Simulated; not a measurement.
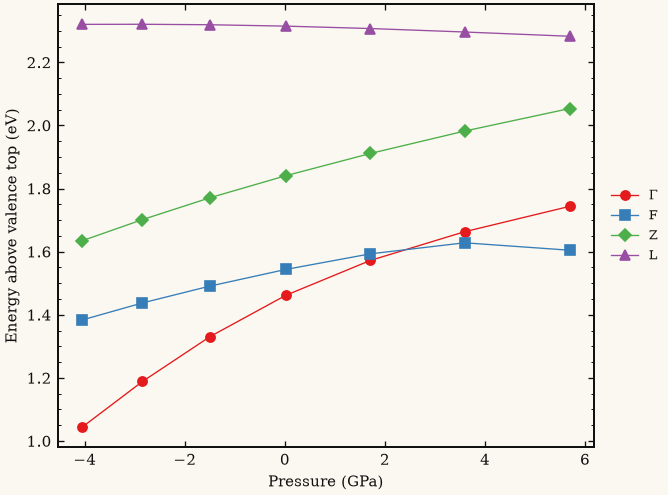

Lowest conduction level at each named k point, counted from the valence-band top at Γ. In reduced coordinates of the cell that was run, F is (0.5, 0.5, 0), Z is (0.5, 0.5, 0.5) and L is (0.5, 0, 0).

System: Ga$_{2}$AsP, space group R3m (No. 160), 4 atoms in the primitive cell. The cell is scaled at fixed shape and fractional positions. At 21.46 Å³/atom, a = 3.930 Å, c = 19.252 Å (hexagonal axes). Level of theory: r2SCAN, built-in PAW, no spin polarisation, no spin-orbit coupling, 8×8×8 k mesh, 500 eV cutoff, Fermi-Dirac smearing of 0.05 eV.

Question: How does each level move from −4.1 GPa to 5.7 GPa?

Answer: Γ rises by 0.70 eV, F goes from 1.38 through a maximum of 1.63 eV near 3.6 GPa to 1.60 eV, Z rises by 0.42 eV and L falls by 0.04 eV.

Question: What are the pressure coefficients?

Answer: Straight lines through the points have slopes of +71 at Γ, +43 at Z and −4 at L (meV per GPa). The points bend away from straight lines by up to 0.07 eV, so these are means over the range. No slope is given for F, where the curve bends too much.

Question: Does the lowest of these conduction levels change place?

Answer: Going by straight lines between the points, the lowest is the one at Γ up to about 2.4 GPa and the one at F beyond. With the valence top at Γ, the lowest of these transitions turns from direct to indirect near 2.4 GPa.

The values:
| pressure | Γ (eV) | F (eV) | Z (eV) | L (eV) | volume (Å³/atom) |
| --- | --- | --- | --- | --- | --- |
| −4.1 GPa | 1.04 | 1.38 | 1.63 | 2.32 | 22.75 |
| −2.8 GPa | 1.19 | 1.44 | 1.70 | 2.32 | 22.32 |
| −1.5 GPa | 1.33 | 1.49 | 1.77 | 2.32 | 21.89 |
| 0.0 GPa | 1.46 | 1.54 | 1.84 | 2.31 | 21.46 |
| 1.7 GPa | 1.57 | 1.59 | 1.91 | 2.31 | 21.03 |
| 3.6 GPa | 1.66 | 1.63 | 1.98 | 2.30 | 20.60 |
| 5.7 GPa | 1.74 | 1.60 | 2.05 | 2.28 | 20.17 |

Spin-orbit coupling is left out, which matters for As. The PAW data sets were made with another functional. LDA, GGA and most meta-GGA functionals understate gaps. The cell comes from a database of computed structures, and whether it is the stable form of this composition wasn't checked.

Wall time of the runs with 4 atoms in the input: r2SCAN single point (6 runs), 16 to 27 s each; r2SCAN band structure, 37 s. They ran on one thread of Intel Xeon at 2.3 GHz. Launch command: `dft run input.yaml --threads 1 --pin off --max-ram 3584MiB --backend cpu --events-out ev --progress --plain --runs-dir out`. Each time covers all that its run computed. The hosts were shared with other jobs. The program was a development build.
